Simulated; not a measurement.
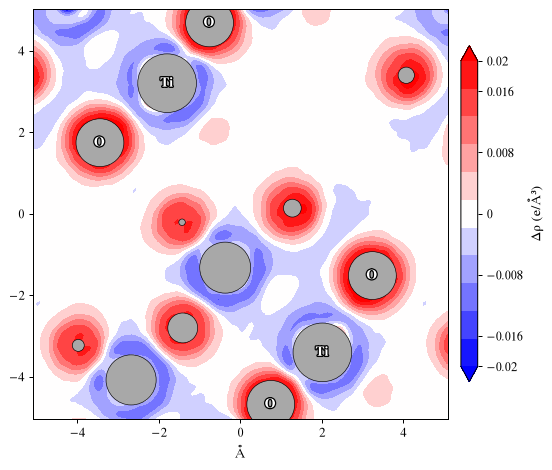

TiO2. Difference of the valence pseudo-densities of two functionals at the same geometry, on the (111) plane of the calculation cell: r2SCAN less PBE.

Space group I4/m; a cell that goes back to a database of computed crystals (as listed there, or changed since), not necessarily the ambient phase; computed without spin polarisation.

Both computed with an electronic-structure code (plane waves, PAW), on the same k-point mesh. Grey discs cover the atomic cores.

> Where does the change of functional move the electrons?

Against PBE, r2SCAN gives less density around Ti (−0.004 e/Å³ on average at 1.1 Å from the nucleus) and more density around O (+0.015 e/Å³ on average at 0.7 Å from the nucleus).

Wall times with 12 atoms in the input: PBE single point, 31 s; r2SCAN single point, 53 s. They ran on 4 threads of Arm Neoverse N1. This isn't a like-for-like benchmark. The hosts were shared, so the times are rough. The program was a development build.
